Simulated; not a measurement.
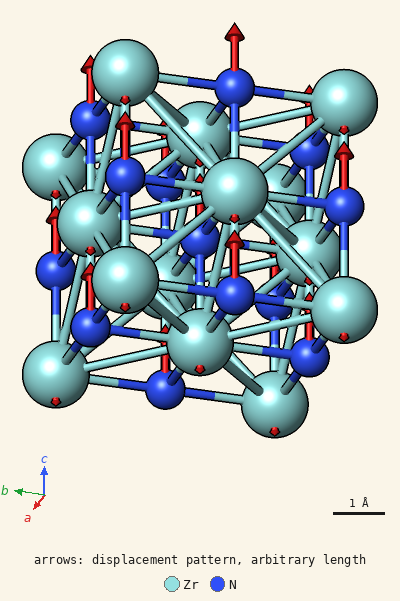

The lowest optical mode of solid ZrN relaxed at 1 GPa, space group Fm-3m (No. 225), at the zone centre. Displacements are drawn as red arrows; their common scale and sign are arbitrary. Style: ball-and-stick. Shown: the conventional cell (4 times the calculation's cell), from a free direction. Lengths and directions refer to the drawn axes.

Computed with an electronic-structure code, DFT PBEsol, scalar-relativistic, plane waves, PAW.

Input file:
```yaml
crystal:
  lattice:
    - [0.0, 2.2737886132, 2.2737886132]
    - [2.2737886132, 0.0, 2.2737886132]
    - [2.2737886132, 2.2737886132, 0.0]
  atoms:
    - { symbol: Zr, position: [0.0, 0.0, 0.0] }
    - { symbol: "N", position: [0.5, 0.5, 0.5] }
basis:
  ecutwfc: 420
kpoints:
  mp_grid: { grid: [16, 16, 16] }
hamiltonian:
  xc: pbesol
scf:
  occupations: { method: fermi_dirac, width: 0.15 }
output:
  eigenvalues: true
phonons:
  method: dfpt
  eigenvectors: true
```

Launched with:
```bash
dft run input.yaml --threads 1 --pin off --max-ram 3072MiB --backend cpu --events-out ev --progress --plain --runs-dir out
```

The frequencies depend somewhat on the k-mesh and the smearing.

Question: Is the structure stable against all modes at this point?

Answer: Yes: this softest mode has a real frequency, and so have all others here. That speaks for this wave vector alone: the rest of the zone isn't judged here. This is the T₁u mode (triply degenerate; one member of the set is drawn) at 502 cm⁻¹, the only optical level, infrared-active by symmetry. The N sublattice moves against the Zr sublattice, along c; it stretches short N–Zr bonds (2.27 Å); the kinetic energy is shared as N 87 %, Zr 13 %. In this calculation the crystal has no gap, so free carriers would screen its infrared response.

Cost: the PBEsol phonon run behind this took 19 s (wall time) on one thread of Intel Xeon Platinum 8488C (Sapphire Rapids), with a peak memory of 0.67 GiB. The host was shared, so the time is rough. The program was a development build.
